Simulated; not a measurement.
# CdSe: what the fields show

Input

```
crystal:
  lattice:
    - [0.0, 3.0702711986, 3.0702711986]
    - [3.0702711986, 0.0, 3.0702711986]
    - [3.0702711986, 3.0702711986, 0.0]
  atoms:
    - { symbol: Cd, position: [0.0, 0.0, 0.0] }
    - { symbol: Se, position: [0.75, 0.75, 0.75] }
basis:
  ecutwfc: 420
kpoints:
  mp_grid: { grid: [10, 10, 10] }
hamiltonian:
  xc: pbe
scf:
  occupations: { method: gaussian, width: 0.02 }
output:
  forces: true
  stress: true
  eigenvalues: true
  write_density: true
  write_potential: true
  elf: true
  volumetric_format: npy
relax:
  adjacent_minimum: "off"
  f_tol: 0.005
  max_steps: 80
  cell: { stress_tol: 0.05 }
```

Command:

```sh
dft run input.yaml --threads 2 --pin off --max-ram 5120MiB --backend cpu --events-out ev --progress --plain --runs-dir out
```

Below, planes, directions and counts refer to the conventional cell (a = 6.20 Å, b = 6.20 Å, c = 6.20 Å, α = 90.00°, β = 90.00°, γ = 90.00°).

The fields are those of the relaxed geometry.

Space group F-43m; a cell that goes back to a database of computed crystals (as listed there, or changed since), not necessarily the ambient phase.

Theory: DFT PBE, scalar-relativistic, plane waves, PAW.

In a PAW calculation such maps are meaningful between the atoms, not at the nuclei.

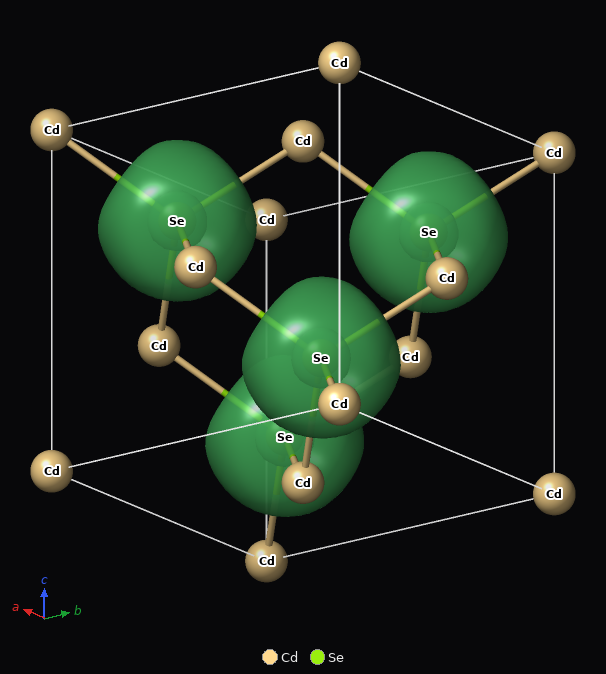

Figure 1. Isosurface of the electron localisation function at 0.6 (green), seen at an oblique angle. Core shells and regions of very low density are left out. Sticks mark near contacts.

Where are the electrons localised?

Answer. The ELF exceeds this value in four regions wrapped around Se (the valence shell of each), counted in one cell of 8 atoms. Any copies at cell faces, edges or corners count once. Along the contacts the grid gives the following. Cd–Se (2.68 Å): the ELF is about 0.40 at the midpoint and 0.15 at its lowest between the atoms.

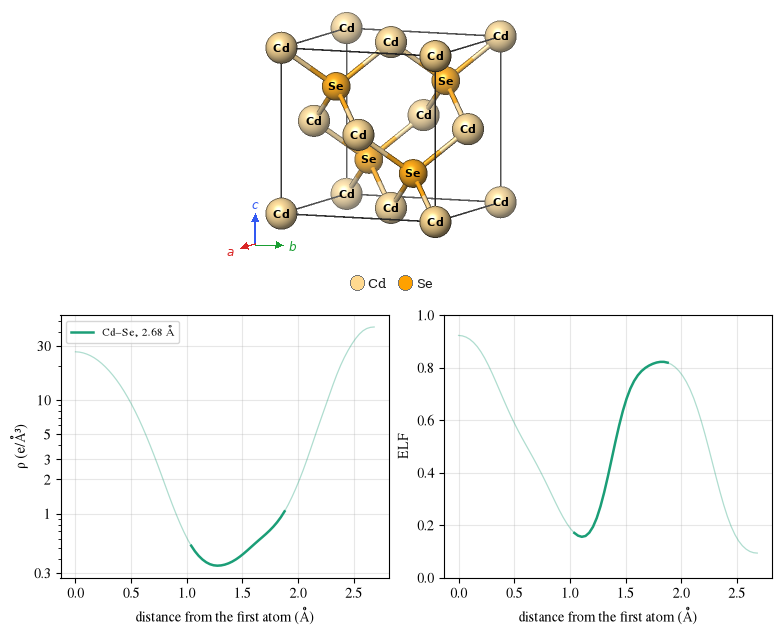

Figure 2. Valence electron density and electron localisation function along straight lines between neighbouring atoms. Thin, pale parts lie inside the atomic spheres. The structure is drawn too.

What can be read from the curves?

Answer. Cd–Se (2.68 Å): ρ at the midpoint is about 0.36 e/Å³; the ELF is about 0.40 at the midpoint and 0.15 at its lowest between the atoms.

Does the calculation give a band gap?

Answer. It is gapped, with a Kohn–Sham gap of 0.49 eV at the computed k-points (the band edges may lie off the mesh, which would make the gap smaller).

Time and hardware: a run of the PBE cell relaxation behind this (2 atoms in its input) needed 14 s of wall time on 2 threads of Arm Neoverse V1, with a peak memory of 0.4 GiB. The host was shared with other jobs. The program was a development build.
